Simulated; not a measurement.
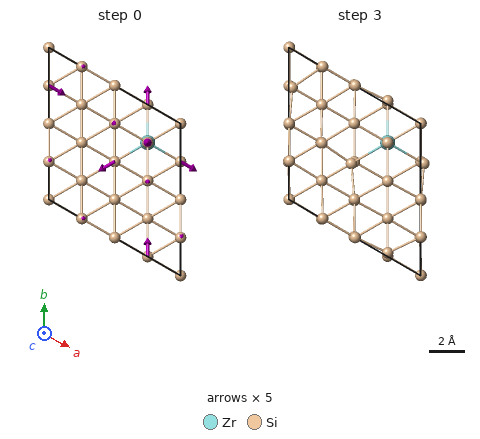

The structure of a defect cell of composition ZrSi$_{31}$ before (left) and after (right) a relaxation, at one scale. The purple arrows give the displacements, 5 times their true length.

Style: ball-and-stick. Shown: the cell of the calculation (origin shifted), along the c axis.

These are results of an electronic-structure code, DFT PBE, scalar-relativistic, plane waves, PAW, not measurements.

The input:
```yaml
crystal:
  lattice:
    - [-5.4700936474, -5.4700936474, -5.4700936474]
    - [5.4700936474, 5.4700936474, -5.4700936474]
    - [5.4700936474, -5.4700936474, 5.4700936474]
  atoms:
    - { symbol: Zr, position: [0.5, 0.75, 0.5] }
    - { symbol: Si, position: [0.5, 0.5, 0.75] }
    - { symbol: Si, position: [0.25, 0.75, 0.75] }
    - { symbol: Si, position: [0.5, 0.25, 0.0] }
    - { symbol: Si, position: [0.25, 0.5, 0.0] }
    - { symbol: Si, position: [0.0, 0.75, 0.0] }
    - { symbol: Si, position: [0.5, 0.0, 0.25] }
    - { symbol: Si, position: [0.25, 0.25, 0.25] }
    - { symbol: Si, position: [0.0, 0.5, 0.25] }
    - { symbol: Si, position: [0.75, 0.75, 0.25] }
    - { symbol: Si, position: [0.25, 0.0, 0.5] }
    - { symbol: Si, position: [0.0, 0.25, 0.5] }
    - { symbol: Si, position: [0.75, 0.5, 0.5] }
    - { symbol: Si, position: [0.0, 0.0, 0.75] }
    - { symbol: Si, position: [0.75, 0.25, 0.75] }
    - { symbol: Si, position: [0.75, 0.0, 0.0] }
    - { symbol: Si, position: [0.5, 0.75, 0.75] }
    - { symbol: Si, position: [0.5, 0.5, 0.0] }
    - { symbol: Si, position: [0.25, 0.75, 0.0] }
    - { symbol: Si, position: [0.5, 0.25, 0.25] }
    - { symbol: Si, position: [0.25, 0.5, 0.25] }
    - { symbol: Si, position: [0.0, 0.75, 0.25] }
    - { symbol: Si, position: [0.5, 0.0, 0.5] }
    - { symbol: Si, position: [0.25, 0.25, 0.5] }
    - { symbol: Si, position: [0.0, 0.5, 0.5] }
    - { symbol: Si, position: [0.75, 0.75, 0.5] }
    - { symbol: Si, position: [0.25, 0.0, 0.75] }
    - { symbol: Si, position: [1.0, 0.25, 0.75] }
    - { symbol: Si, position: [0.75, 0.5, 0.75] }
    - { symbol: Si, position: [0.0, 0.0, 0.0] }
    - { symbol: Si, position: [0.75, 0.25, 0.0] }
    - { symbol: Si, position: [0.75, 1.0, 0.25] }
  host:
    lattice:
      - [0.0, 2.7350468237, 2.7350468237]
      - [2.7350468237, 0.0, 2.7350468237]
      - [2.7350468237, 2.7350468237, 0.0]
    atoms:
      - { symbol: Si, position: [0.25, 0.25, 0.25] }
      - { symbol: Si, position: [0.0, 0.0, 0.0] }
basis:
  ecutwfc: 420
  xc_grid: 2
kpoints:
  mp_grid: { grid: [2, 2, 2], shift: [0.5, 0.5, 0.5] }
hamiltonian:
  xc: pbe
scf:
  occupations: { method: gaussian, width: 0.02 }
output:
  forces: true
  stress: false
  eigenvalues: true
  charged_corrections: { defect_position: [0.5, 0.75, 0.5] }
  write_density: true
  write_potential: true
  elf: true
  volumetric_format: npy
relax:
  adjacent_minimum: "off"
  f_tol: 0.03
  max_steps: 40
```

Command:
```bash
dft run input.yaml --threads 8 --pin off --max-ram 16384MiB --backend cpu --events-out ev --progress --plain --runs-dir out
```

### What changed between the two?

The largest moves, 0.24 Å, are those of Si17, Si21, Si23 and Si26. Si21 goes along [−1 −1 −1]. Zr stays in place. The cell stays as it was. Near-neighbour distances that change, for instance: Zr1–Si17 2.369 → 2.609 Å, Si10–Si26 2.369 → 2.343 Å, Si10–Si22 2.369 → 2.349 Å. Bond angles that change, for instance: Si23–Si15–Si29 109.5° → 104.1°, Zr1–Si23–Si7 109.5° → 104.5°, Si7–Si23–Si11 109.5° → 114.0°. After 2 accepted moves (3 points after the start) the energy has fallen by 1.561 eV per cell of the calculation. The largest force component goes from 2 to 0.02 eV/Å. 1 step only repeated the SCF at the same geometry.

The PBE relaxation behind this (32 atoms in its input) took 14 s of wall time on 8 threads of Arm Neoverse V1, with a peak memory of 1 GiB. The machine was shared, so the time is rough. The program was a development build.
